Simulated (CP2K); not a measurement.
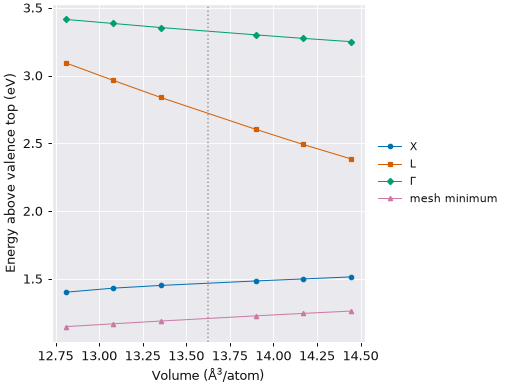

Lowest conduction level at each named k point, counted from the valence-band top at Γ, and the lowest one over the whole k mesh (the mesh minimum, which lies off these points). One run is left out (dotted line).

System: zincblende BAs, space group F-43m, 2 atoms in the primitive cell. The cell is scaled uniformly. Computed with CP2K 2026.2: PBE, POTENTIAL_UZH As GTH-PBE-q5, B GTH-PBE-q3; TZVP-MOLOPT-PBE-GTH basis, no spin polarisation, no spin-orbit coupling, 10×10×10 k mesh.

| volume | X (eV) | L (eV) | Γ (eV) | mesh minimum (eV) |
| --- | --- | --- | --- | --- |
| 12.81 Å³/atom | 1.40 | 3.09 | 3.41 | 1.15 |
| 13.08 Å³/atom | 1.43 | 2.96 | 3.38 | 1.17 |
| 13.35 Å³/atom | 1.45 | 2.84 | 3.35 | 1.19 |
| 13.90 Å³/atom | 1.48 | 2.60 | 3.30 | 1.23 |
| 14.17 Å³/atom | 1.50 | 2.49 | 3.27 | 1.24 |
| 14.44 Å³/atom | 1.51 | 2.38 | 3.25 | 1.26 |

Question: Fill in the row for 13.63 Å³/atom.

Answer: Fits through the other points against the logarithm of the volume give 1.46 eV at X, 2.72 eV at L, 3.33 eV at Γ and 1.21 eV at the mesh minimum (straight lines). The run itself gives 1.47, 2.72, 3.33 and 1.21 eV, within 0.01 eV of the estimates.

The basis of atomic orbitals isn't converged, which shifts gaps and empty levels. Spin-orbit coupling is left out, which matters for As. LDA, GGA and most meta-GGA functionals understate gaps. The lowest empty level at Γ is threefold here, not the s-like one.

Run times: 7 timed runs behind this (inputs of 2 atoms) needed 17 to 35 s of wall time each (median 20 s), on one thread of Arm Neoverse V1 or Arm Neoverse V2. Launch command of the longest: `OMP_NUM_THREADS=1 cp2k.psmp -i bas_charges.inp -o bas_charges.out`. The hosts were shared with other jobs.
